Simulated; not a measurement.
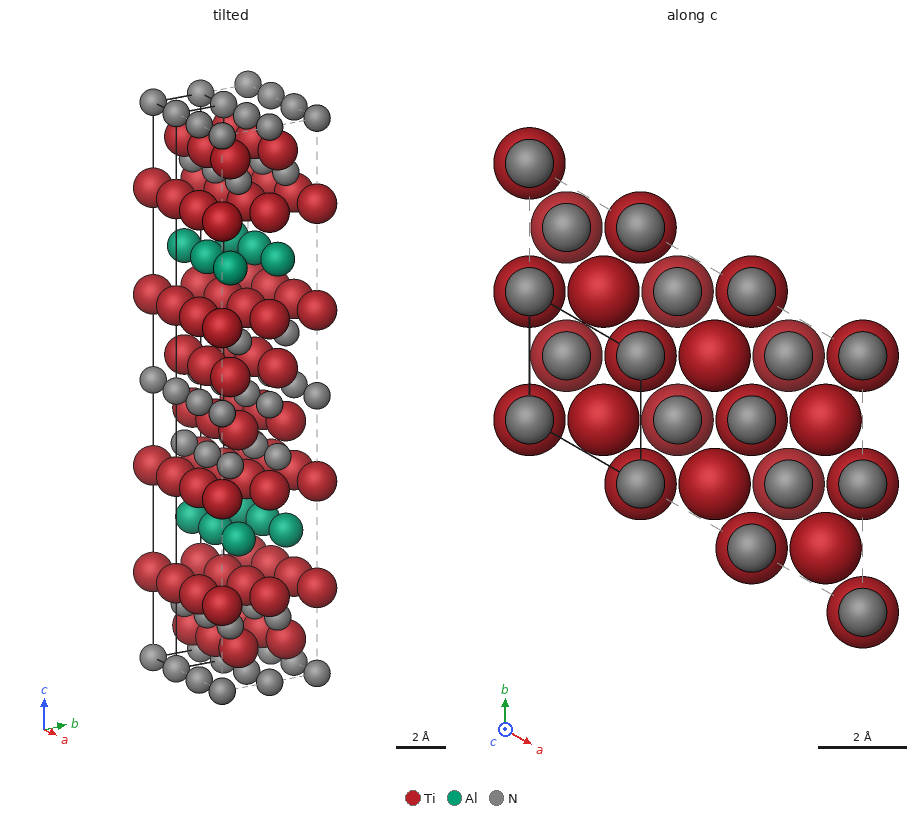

Crystal structure, spheres-only style, seen slightly off an axis and along the c axis. The solid frame is a single conventional unit cell within a 3×2×1 block.

- Formula: Ti₄AlN₃.
- Its lattice is primitive hexagonal, its space group P6_3/mmc (No. 194).
- The cell comprises 2 formula units: 8 Ti, 2 Al, 6 N.

Starting structure: a structure as deposited in the Crystallography Open Database. What is shown is the relaxed result from the program, DFT LDA, scalar-relativistic, plane waves, PAW.

Timing: the LDA cell relaxation behind this (16 atoms in its input) took 2.1 min of wall time on 4 threads of Intel Xeon at 2.7 GHz, with a peak memory of 0.96 GiB. The host was shared, so the time is rough. The program was a development build.
